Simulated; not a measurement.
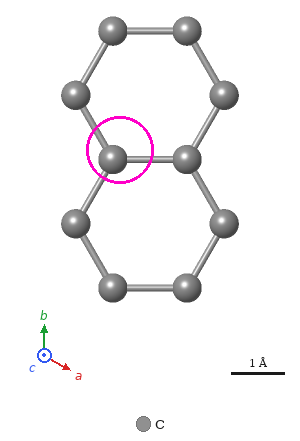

Perfect C. Style: ball-and-stick. Shown: the atoms within 3.2 Å of one point, in a slice 3.4 Å thick across the line of sight, along the c axis.

Computed with DFT PBE+D3(BJ), scalar-relativistic, plane waves, PAW. Settings: plane-wave cutoff 420 eV; k-point mesh 4 × 4 × 4; occupations gaussian; smearing width 0.01 eV; mesh shifted by (0.5, 0.5, 0.5); no spin polarisation. The cell is small and the k-mesh coarse, so the numbers are rough. The axes drawn are those of the host's conventional cell.

An extra oxygen atom is put between the host's atoms (an interstitial) at the ringed place, in charge state 0. The supercell has 8 sites, and the atoms are relaxed at the host's cell.

Question: Predict the relaxed surroundings of the defect.

Answer: The O atom starts with 7 C at 1.90 to 2.21 Å around its place and ends with 2 C at 1.42 to 1.43 Å. Of the host's atoms, a carbon atom moves furthest from its site, by 0.11 Å. The O atom itself moves about 0.86 Å from where it was put, the exact value depending on how a shift of the host is counted. Relaxing the atoms from the host's sites lowers the energy by 2.69 eV. At a tolerance of 0.02 Å the relaxed supercell has space group Cm.

The relaxed defect, seen from the same direction:

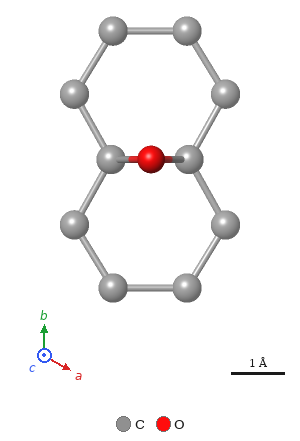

Wall-clock times, where recorded: PBE+D3(BJ) single point (8 atoms), 0.52 s on 4 threads of Arm Neoverse V2; PBE+D3(BJ) relaxation (9 atoms), 12 s on 4 threads of AMD EPYC 9R45 (Zen 5). The times give a sense of scale, and aren't a controlled comparison. The machines were shared with other jobs. The program was a development build.
